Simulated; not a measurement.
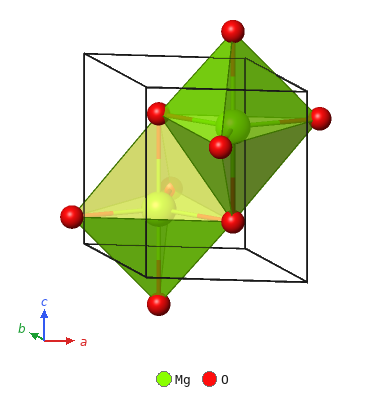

This polyhedral model is shown slightly off an axis. Atoms at the boundary of the conventional unit cell (the box) are drawn once for each face, edge or corner they touch. Some atoms of the next cells are drawn as well.

MgO, space group P6_3/mmc (No. 194), a = 3.484 Å, b = 3.484 Å, c = 4.185 Å, α = 90.00°, β = 90.00°, γ = 120.00°. The initial geometry was a structure listed in the Materials Project. Earlier steps of the study may have refined or changed the cell and positions. It was the input of a calculation with the program.

This one geometry was computed with an electronic-structure code (DFT, plane waves, PAW) at three levels of theory: r2SCAN, PBE and HSE06. It was relaxed beforehand with r2SCAN.

Question: Which level gives the highest pressure at this volume, and what does that say about its equilibrium volume?

Answer: Highest: PBE (4.5 GPa), which points to the largest equilibrium volume. Lowest, with the smallest volume: r2SCAN (0.0 GPa) and HSE06 (-0.1 GPa). Levels within 0.5 GPa of each other can't be told apart.

Question: How does the band gap change with the level of theory?

Answer: PBE: a gap of 3.45 eV, direct; r2SCAN: a gap of 4.09 eV, direct; HSE06: a gap of 5.05 eV, direct.

Question: Collect the results in a table.

Answer:
| level | cutoff (eV) | k-mesh of the run's cell | gap (eV) | pressure (GPa) |
| --- | --- | --- | --- | --- |
| r2SCAN | 500 | 12×12×6 | 4.09 | 0.0 |
| PBE | 420 | 12×12×6 | 3.45 | 4.5 |
| HSE06 | 420 | 6×6×4 | 5.05 | -0.1 |

Gaps are taken on the k-mesh, the band path or extra points of each run.

Wall time of the runs with 4 atoms in the input: PBE single point, 1.3 s; r2SCAN single point, 3.5 s; HSE06 single point, 17 s. They ran on 4 threads of Arm Neoverse V1. Launch command: `dft run input.yaml --threads 4 --pin off --max-ram 4608MiB --backend cpu --events-out ev --progress --plain --runs-dir out`. Each time covers all that its run computed. The hosts were shared, and the program was a development build.
